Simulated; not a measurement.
**Two runs on SiC**

System: SiC (8 atoms in the cell).
Method of run A: DFT PBE, scalar-relativistic, plane waves, PAW, PAW set soft_1, no spin polarisation.

The structure derives from a Materials Project entry. Text and figures count atoms from 1; the logs count them from 0 in places.

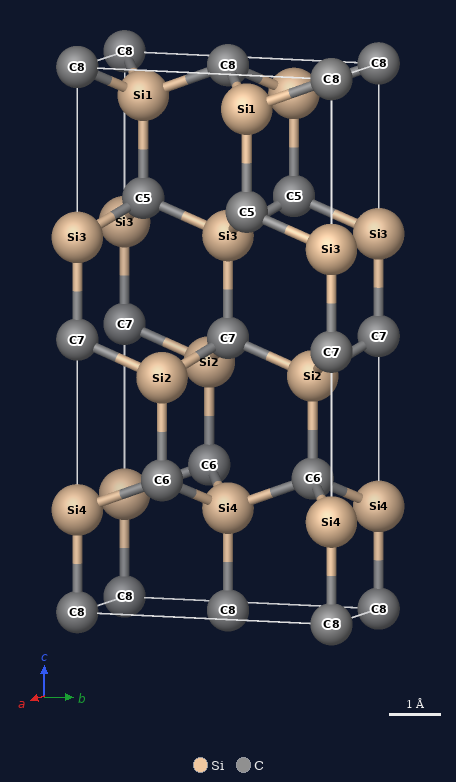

The structure as given in the input (ball-and-stick view of the cell 2 times as large as that of the calculation, set on its symmetry axes, seen slightly off an axis; atoms are numbered from 1 in the order of the input). An atom can appear more than once, as a periodic image. Near neighbours in the periodic cell (some may lie outside the picture): Si has 4 C at 1.73 to 2.04 Å; C has 4 Si at 1.73 to 2.04 Å.

The input, run A:
```yaml
crystal:
  lattice:
    - [2.629955464, 0.0, 0.0]
    - [-1.314977732, 2.679539109, 0.0]
    - [0.0, 0.0, 10.8382127668]
  atoms:
    - { symbol: Si, position: [0.6666666667, 0.3333333333, 0.9378436843] }
    - { symbol: Si, position: [0.3333333333, 0.6666666667, 0.4378436843] }
    - { symbol: Si, position: [0.0, 0.0, 0.6878989045] }
    - { symbol: Si, position: [0.0, 0.0, 0.1878989045] }
    - { symbol: C, position: [0.6666666667, 0.3333333333, 0.7498087506] }
    - { symbol: C, position: [0.3333333333, 0.6666666667, 0.2498087506] }
    - { symbol: C, position: [0.0, 0.0, 0.5004476606] }
    - { symbol: C, position: [0.0, 0.0, 0.0004476606] }
basis:
  ecutwfc: 520.0
kpoints:
  mp_grid: { grid: [12, 12, 4] }
hamiltonian:
  xc: pbe
  pseudopotentials: { kind: paw, paw: { folder: soft_1 } }
scf:
  occupations: { method: gaussian, width: 0.05 }
output:
  forces: true
  stress: true
  eigenvalues: true
```

Command:
```bash
dft run input.yaml --threads 2 --pin off --max-ram 4096MiB --backend cpu --events-out ev --progress --plain --runs-dir out
```

Hardware: 2 threads of Intel Xeon (Sapphire Rapids), 192 GiB of memory available, shared host.

Output, shortened to warnings, some set-up lines, iterations and results (run A):
```
Basis set: ecut = 520 eV, 2033 PW (Γ), exchange–correlation on 40×48×162 points (8 copies of the dense FFT grid, shifted against one another)
Symmetry: 4 space group operations
k-points: 129 of 576 (time reversal used)
Initial density: superposition of atomic densities (chi_scale 0.1, normalization cell, long waves kept (reshape's long-wave potential 0.00 eV rms))
[...]
SCF iter   1: F=—  HF=-3551.894270 eV  |F-HF|=—  |Δ(HF+E_count)|=         —  Δρ=1.63e-1  dr2=2.45e1  ethr=3.10e-3  ⟨swp⟩=7.2  Hψ=18321  notcnv=0  defer=9
SCF iter   2: F=—  HF=-3544.027610 eV  |F-HF|=—  |Δ(HF+E_count)|=    7.87e0  Δρ=3.95e-2  dr2=9.01e-1  ethr=3.10e-3  ⟨swp⟩=4.2  Hψ=8681  notcnv=0  defer=349
SCF iter   3: F=—  HF=-3543.838534 eV  |F-HF|=—  |Δ(HF+E_count)|=   1.89e-1  Δρ=1.29e-2  dr2=5.94e-2  ethr=2.82e-3  ⟨swp⟩=3.0  Hψ=6133  notcnv=0  defer=349
SCF iter   4: F=—  HF=-3543.838838 eV  |F-HF|=—  |Δ(HF+E_count)|=   3.04e-4  Δρ=1.15e-3  dr2=8.17e-4  ethr=1.86e-4  ⟨swp⟩=2.0  Hψ=3476  notcnv=0  defer=349
SCF iter   5: F=—  HF=-3543.838905 eV  |F-HF|=—  |Δ(HF+E_count)|=   6.70e-5  Δρ=3.06e-4  dr2=1.82e-4  ethr=2.55e-6  ⟨swp⟩=2.4  Hψ=5081  notcnv=0  defer=220
SCF iter   6: F=—  HF=-3543.838876 eV  |F-HF|=—  |Δ(HF+E_count)|=   2.94e-5  Δρ=1.55e-4  dr2=1.40e-5  ethr=5.67e-7  ⟨swp⟩=2.0  Hψ=3977  notcnv=0  defer=220
SCF iter   7: F=—  HF=-3543.838895 eV  |F-HF|=—  |Δ(HF+E_count)|=   1.95e-5  Δρ=2.93e-5  dr2=3.13e-7  ethr=4.39e-8  ⟨swp⟩=2.3  Hψ=4390  notcnv=0  defer=220
SCF iter   8: F=-3543.838895 eV  HF=-3543.838895 eV  |F-HF|=8.25e-9  |Δ(HF+E_count)|=   2.40e-7  Δρ=5.07e-6  dr2=8.95e-9  ethr=3.13e-10  ⟨swp⟩=13.0  Hψ=18411  notcnv=0
SCF 1 converged in 8 iterations: F = -3543.838895 eV  dr2 = 8.95e-9
SCF converged after 8 iterations
Free energy (F): -3543.838895 eV
Harris-Foulkes:  -3543.838895 eV  (|F-HF|=8.25e-9)
Internal energy: -3543.838736 eV  (E = F + TS)
E sigma→0 (E₀):  -3543.838816 eV
Entropy (-TS):   -0.000159 eV (-0.020 meV/atom)
Fermi energy:    11.968639 eV
--- Per-component energies (eV) ---
  E_band       = 142.983908
  E_kinetic    = 556.190017
  E_local      = -381.145908  (includes V_loc(G=0)·N_el)
  E_nonlocal   = 187.233126
  E_hartree    = 131.824085
  E_xc         = -429.504552
  E_vxc        = -443.495455  (∫ρ·V_xc dr)
  E_paw        = -2448.510140  (= ΣΔE_a)
  E_vpaw       = -39.446171  (= ΣTr[D̂ρ^β])
  E_aug_tail   = 0.000052  (compensation charges beyond the density's cutoff)
  E_ewald      = -1159.925417
  E_smearing   = -0.000159  (= −TS)
  E_closure    = -0.000000  (closes the sum)
  Σ components = -3543.838895   (vs F -3543.838895, Δ=0.00e0)
--- Forces (eV/Å), atoms counted from 1 ---
  atom   1  Si     0.00000000     2.12566975    -1.52998397
  atom   2  Si     0.00000000    -2.12566975    -1.52998397
  atom   3  Si     0.00000000    -2.15908520    -1.65928452
  atom   4  Si     0.00000000     2.15908520    -1.65928452
  atom   5  C      0.00000000     2.38226185     1.64363928
  atom   6  C      0.00000000    -2.38226185     1.64363928
  atom   7  C      0.00000000     2.11754730     1.54560439
  atom   8  C      0.00000000    -2.11754730     1.54560439
  max |Σ_I F_I| component: 4.96e-5 eV/Å
--- Stress (GPa, compression-positive) ---
      121.572687       0.000000       0.000000
        0.000000      15.805751       0.000000
        0.000000       0.000000     -28.158006
  P = ⅓ Tr σ = 36.4068 GPa (364.068 kbar)
```

For run B the input was changed thus:
```diff
+  max_iter: 75
+magnetization:
+  spin_polarized: true
+  initial_magnetization: 40
```

What does this change do to the results?

The energy is the same within 0.01 meV per atom. With spin allowed, the absolute moment of the cell comes to 0.00 μB. The SCF takes 15 iterations against 8. On the same kind of shared host run B took about 4.5 times as long.

Output, shortened to warnings, some set-up lines, iterations and results (run B):
```
WARN: the starting moments were not kept: the SCF closed with an absolute magnetisation of 2.8e-6 μB, where they sum to 40 μB in size (8 sites). That is at most 0.1 of that sum. Measured as dr2_m measures the in/out step, that magnetisation stands 5.0e-13 eV from none, at or under the dr2_threshold of 1.0e-7 eV: it is no larger than a step whose dr2_m would equal this threshold. The system may …
Basis set: ecut = 520 eV, 2033 PW (Γ), exchange–correlation on 40×48×162 points (8 copies of the dense FFT grid, shifted against one another)
Symmetry: 4 space group operations
k-points: 129 of 576 (time reversal used)
Initial density: superposition of atomic densities (chi_scale 0.1, normalization cell)
[...]
SCF iter   1: F=—  HF=-3508.663788 eV  |F-HF|=—  |Δ(HF+E_count)|=         —  Δρ=2.73e-1 (↑1.99e-1 ↓2.73e-1)  dr2=2.26e1  dr2_m=3.55e1  M=1.522 μB ∫|m|=1.972 μB  β_m=0.30  …
SCF iter   2: F=—  HF=-3526.400959 eV  |F-HF|=—  |Δ(HF+E_count)|=    1.77e1  Δρ=1.93e-1 (↑1.44e-1 ↓1.93e-1)  dr2=1.10e1  dr2_m=1.83e1  M=0.707 μB ∫|m|=0.982 μB  β_m=0.30  …
SCF iter   3: F=—  HF=-3534.042204 eV  |F-HF|=—  |Δ(HF+E_count)|=    7.64e0  Δρ=1.18e-1 (↑1.18e-1 ↓1.08e-1)  dr2=7.09e-1  dr2_m=8.68e0  M=0.910 μB ∫|m|=1.025 μB  β_m=0.30  …
SCF iter   4: F=—  HF=-3538.958061 eV  |F-HF|=—  |Δ(HF+E_count)|=    4.92e0  Δρ=8.78e-2 (↑7.89e-2 ↓8.78e-2)  dr2=6.02e-1  dr2_m=4.75e0  M=0.307 μB ∫|m|=0.490 μB  β_m=0.30  …
SCF iter   5: F=—  HF=-3541.351615 eV  |F-HF|=—  |Δ(HF+E_count)|=    2.39e0  Δρ=5.90e-2 (↑5.79e-2 ↓5.90e-2)  dr2=2.12e-2  dr2_m=2.39e0  M=0.183 μB ∫|m|=0.347 μB  β_m=0.30  …
[... 6 lines ...]
SCF iter  12: F=—  HF=-3543.838895 eV  |F-HF|=—  |Δ(HF+E_count)|=   1.35e-6  Δρ=1.01e-5 (↑7.42e-6 ↓1.01e-5)  dr2=3.67e-7  dr2_m=2.05e-8  M=-0.000 μB ∫|m|=0.000 μB  β_m=0.95  …
SCF iter  13: F=—  HF=-3543.838895 eV  |F-HF|=—  |Δ(HF+E_count)|=   4.79e-8  Δρ=2.34e-6 (↑2.09e-6 ↓2.34e-6)  dr2=3.57e-8  dr2_m=1.21e-9  M=-0.000 μB ∫|m|=0.000 μB  β_m=0.97  …
SCF iter  14: F=—  HF=-3543.838895 eV  |F-HF|=—  |Δ(HF+E_count)|=   6.45e-9  Δρ=7.68e-7 (↑6.37e-7 ↓7.68e-7)  dr2=1.67e-9  dr2_m=1.09e-10  M=-0.000 μB ∫|m|=0.000 μB  β_m=0.99  …
SCF iter  15: F=-3543.838895 eV  HF=-3543.838895 eV  |F-HF|=1.71e-10  |Δ(HF+E_count)|=  2.32e-11  Δρ=2.34e-7 (↑2.03e-7 ↓2.34e-7)  dr2=2.95e-10  dr2_m=4.94e-12  M=0.000 μB …
SCF 1 converged in 15 iterations: F = -3543.838895 eV  dr2 = 2.95e-10
WARN: the starting moments were not kept: the SCF closed with an absolute magnetisation of 2.8e-6 μB, where they sum to 40 μB in size (8 sites). That is at most 0.1 of that sum. Measured as dr2_m measures the in/out step, that magnetisation stands 5.0e-13 eV from none, at or under the dr2_threshold …
SCF converged after 15 iterations
Magnetization: 0.0000 μB (16.0000 up, 16.0000 down)
Absolute magnetization: 0.0000 μB (∫|ρ↑−ρ↓|, with the PAW one-centre terms)
Spin contamination: 0.0000 ħ² per cell (⟨S²⟩ above its minimum at these occupations)
Per-site moments (μB) at R_I (Å): [(-5.503812063397569e-8, 0.7129593621819157), (-5.5038120612694226e-8, 0.7129593621819157), (-5.5291192376959245e-8, 0.7117468211411263), (-5.5291192375017673e-8, 0.7117468211411264), (5.99319419680945e-8, 0.7117468211411263), (5.993194199860816e-8, …
Free energy (F): -3543.838895 eV
Harris-Foulkes:  -3543.838895 eV  (|F-HF|=1.71e-10)
Internal energy: -3543.838736 eV  (E = F + TS)
E sigma→0 (E₀):  -3543.838816 eV
Entropy (-TS):   -0.000159 eV (-0.020 meV/atom)
Fermi energy:    11.968637 eV
--- Per-component energies (eV) ---
  E_band       = 142.984057
  E_kinetic    = 556.190196
[...]
```

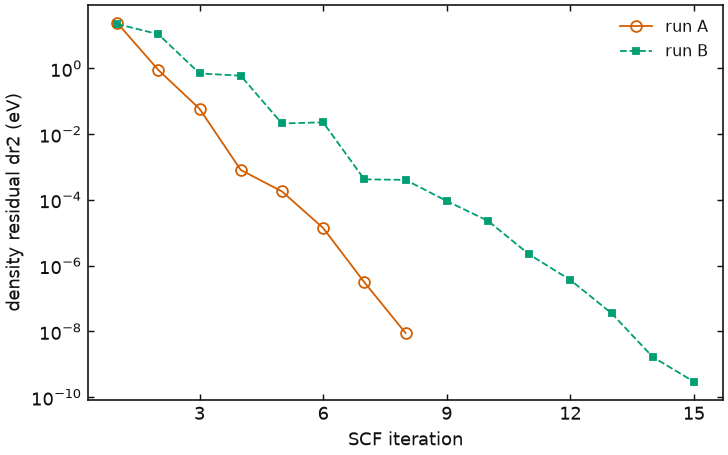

Convergence of the two runs: density residual dr2 against the SCF iteration. Run A takes 8 iterations in all, and run B takes 15.

The two runs side by side:

| quantity | run A | run B |
| --- | --- | --- |
| outcome | converged | converged |
| free energy per atom (eV) | −442.9799 | −442.9799 |
| gap on the mesh (eV) | 0.00 | 0.00 |
| pressure (GPa) | 36.41 | 36.41 |
| largest force (eV/Å) | 2.894 | 2.894 |
| SCF iterations | 8 | 15 |
| irreducible k-points | 129 | 129 |
| plane waves at Γ | 2033 | 2033 |
| net moment of the cell (μB) | – | 0.00 |
| absolute moment of the cell (μB) | – | 0.00 |
| wall time (shared host) | 10 s | 45 s |

For run B: This input holds a deliberate fault: a spin that needn't suit the system (`magnetization`). It hardly changed the energy here: the run converged to that of the sound run within 1 meV per atom. Warnings: starting moments were lost or changed.
